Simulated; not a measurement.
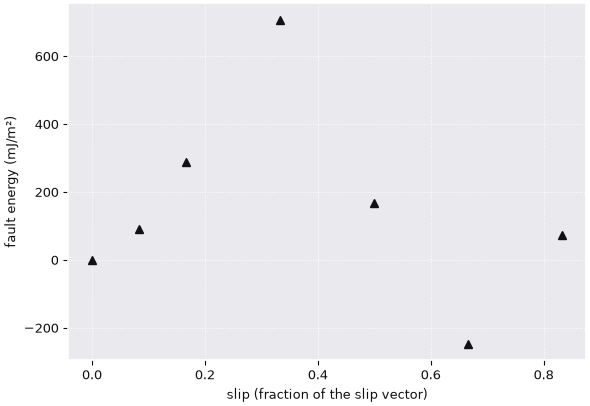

The figure shows the fault energy against slip.

Calculation: rigid slide of a crystal across a plane by tilting cell vector c, one fault a cell, unrelaxed, by plane-wave density functional theory with PAW datasets, free energies less that of the undisturbed cell, pressure positive in compression; scalar-relativistic. Level: r2SCAN, no spin polarisation.

**For which of these solids was it computed?**
A. Ti, Fm-3m (No. 225), 16.7 Å³/atom
B. SiC, F-43m (No. 216), 10.3 Å³/atom
C. Ta₄C₃, Pm-3m (No. 221), 12.4 Å³/atom

A, Ti: fault energy from −246.9 mJ/m² to 707.6 mJ/m². The others give: SiC, fault energy from 0.0 mJ/m² to 6629.2 mJ/m²; Ta₄C₃, fault energy from 0.0 mJ/m² to 9272.7 mJ/m².

For SiC, limits of the calculation: reference crystal is not relaxed.

For Ta₄C₃, limits of the calculation: atoms far too close at some points of the scan.

For Ti, limits of the calculation: reference crystal is not relaxed.

Run times: 25 of the runs behind this (r2SCAN single point; inputs of 6 to 14 atoms) took 19 s to 2.2 min of wall time each (median 61 s), on 2 threads of Intel Xeon at 2.5 GHz (Skylake/Cascade Lake) or virtual AMD Turin (Zen 5). The hosts were shared, so the times are rough. The program was a development build.
